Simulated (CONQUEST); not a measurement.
System: GaSe, space group P6_3/mmc (No. 194).

Starting cell:
```cif
data_structure
_symmetry_space_group_name_H-M 'P 1'
_symmetry_Int_Tables_number 1
_cell_length_a 3.7420
_cell_length_b 6.4813
_cell_length_c 15.9190
_cell_angle_alpha 90.000
_cell_angle_beta 90.000
_cell_angle_gamma 90.000
_cell_volume 386.09
loop_
_atom_site_label
_atom_site_type_symbol
_atom_site_fract_x
_atom_site_fract_y
_atom_site_fract_z
_atom_site_occupancy
Se1 Se 0.00000 0.33333 0.60000 1
Se2 Se 0.50000 0.83333 0.60000 1
Se3 Se 0.00000 0.66667 0.10000 1
Se4 Se 0.50000 0.16667 0.10000 1
Se5 Se 0.00000 0.33333 0.90000 1
Se6 Se 0.50000 0.83333 0.90000 1
Se7 Se 0.00000 0.66667 0.40000 1
Se8 Se 0.50000 0.16667 0.40000 1
Ga1 Ga 0.00000 0.33333 0.17700 1
Ga2 Ga 0.50000 0.83333 0.17700 1
Ga3 Ga 0.00000 0.66667 0.67700 1
Ga4 Ga 0.50000 0.16667 0.67700 1
Ga5 Ga 0.00000 0.33333 0.32300 1
Ga6 Ga 0.50000 0.83333 0.32300 1
Ga7 Ga 0.00000 0.66667 0.82300 1
Ga8 Ga 0.50000 0.16667 0.82300 1
```

Calculation (CONQUEST 1.3): DFT in numerical atomic orbitals with pseudopotentials, no spin polarisation; energies at scaled volumes of the given cell, shape and fractions fixed, counted from the fit's minimum, third-order Birch-Murnaghan fit. Level: PBE.

```
         setting                             value
          k mesh                             7×4×2
     occupations                       Fermi–Dirac
  smearing width                           0.05 eV
      potentials                 PseudoDojo NC PBE
program settings  basis DZP, grid points 36,64,160
```

Predict the energy and pressure against volume. The volume takes the values 22.68, 23.17, 23.65, 24.13, 24.61, 25.10, 25.58 Å³/atom.

A third-order Birch–Murnaghan fit gives V0 = 25.54 Å³/atom, B0 = 58.9 GPa and B′ = 3.2. The energy falls from 69.18 meV/atom at volume 22.68 Å³/atom to 0.01 meV/atom at 25.58 Å³/atom. The pressure falls from 8.57 GPa at volume 22.68 Å³/atom to −0.02 GPa at 25.58 Å³/atom.

| volume (Å³/atom) | energy (meV/atom) | pressure (GPa) |
| --- | --- | --- |
| 22.68 | 69.18 | 8.57 |
| 23.17 | 46.41 | 6.71 |
| 23.65 | 28.68 | 5.08 |
| 24.13 | 15.51 | 3.66 |
| 24.61 | 6.48 | 2.31 |
| 25.10 | 1.46 | 1.01 |
| 25.58 | 0.01 | −0.02 |

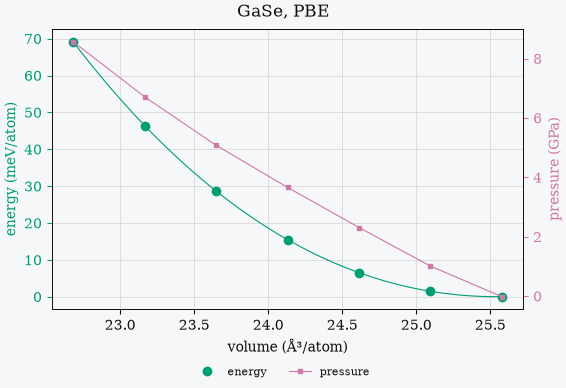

Note: the fit and the printed pressures don't fully agree, or the minimum lies near the end of the range; shape and atomic fractions are frozen while scaling, which makes layered, chain and framework solids too stiff.

Time and hardware: the PBE equation of state behind this took 21 min of wall time on one thread of AMD EPYC 9R45 (Zen 5). The host was shared, so the time is rough.
